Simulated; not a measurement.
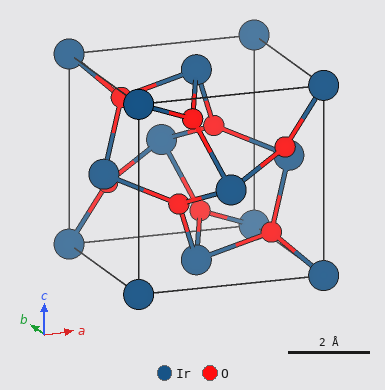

The image is a ball-and-stick drawing of a crystal, viewed slightly off an axis. The edges of the conventional unit cell are marked.

The cell is given by a = 4.92 Å, b = 4.92 Å, c = 4.92 Å, α = 90.00°, β = 90.00°, γ = 90.00°.

The composition is IrO2.

Which space group does it belong to?

Pa-3 (No. 205), with Ir on 4a and O on 8c.

What does the coordination shell of O look like?

Three Ir in a trigonal planar arrangement at about 2.0 Å.

In how many dimensions do the bonds extend?

The bonds build a three-dimensional framework.

The cell started as a structure listed in the Materials Project. Atoms and cell were optimised with the program, DFT PBE, scalar-relativistic, plane waves, PAW.

The PBE cell relaxation behind this (12 atoms in its input) took 3.3 min of wall time on one thread of Intel Xeon 6975P-C (Granite Rapids), with a peak memory of 0.83 GiB. The host was shared, and the program was a development build.
